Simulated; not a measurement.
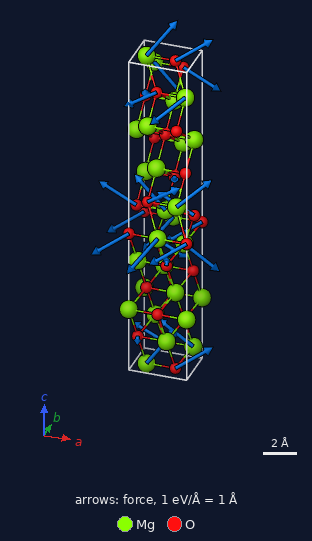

Starting geometry of an interface cell of composition MgO with the computed forces as blue arrows. A ball-and-stick model of the cell of the calculation (origin shifted), seen slightly off an axis.

Case: symmetric tilt boundary Sigma 5 (2 1 0), mirror between planes, shift [0, 0.5].

Computed with an electronic-structure code, DFT PBE, scalar-relativistic, plane waves, PAW. (plane-wave cutoff 420 eV; k-point mesh 6 × 6 × 2; occupations gaussian; smearing width 0.05 eV; no spin polarisation; cell relaxed at fixed a, b, alpha, beta, gamma; force threshold 0.02 eV/Å; at most 60 steps)

Is this structure relaxed? If not, where do the atoms go?

It isn't relaxed: the largest force vector, on Mg atoms, is 2.99 eV/Å. The final displacements follow the starting forces only in part (cosine between the two patterns 0.72). The energy falls by 4.403 eV per cell of the calculation in 9 accepted moves (13 points after the start). The largest force component goes from 2.3 to 0.0024 eV/Å. The pressure goes from 1.29 to −1.09 GPa. The line search rejected the trial step at point 9 of the run, counted from 0. The SCF was repeated 3 times at an unchanged geometry on a basis and grid sized afresh for the cell, which shifted the energy by 0.106 eV per cell of the calculation at most. The largest moves relative to the cell, 0.42 Å, are those of Mg atoms. By element the largest moves are Mg 0.42 Å, O 0.34 Å. Cell: a unchanged at 4.254 Å, b unchanged at 5.210 Å, c 19.323 → 20.623 Å (+6.7 %). Volume +6.7 %. Some distances before and after: Mg–Mg 2.360 → 3.160 Å, Mg–O 2.360 → 3.077 Å, Mg–O 2.360 → 3.007 Å, Mg–Mg 3.008 → 2.802 Å. Bonds break: Mg–O (2.36 → 3.08 Å). Bond angles that change, for instance: Mg–O–Mg 90.0° → 101.3°, O–Mg–O 180.0° → 170.0°, O–Mg–O 90.0° → 100.0°. Cost: 17 min on 4 threads of AMD EPYC 7R43 64-Core Processor (Zen 3) (shared host), peak memory 3.3 GiB.
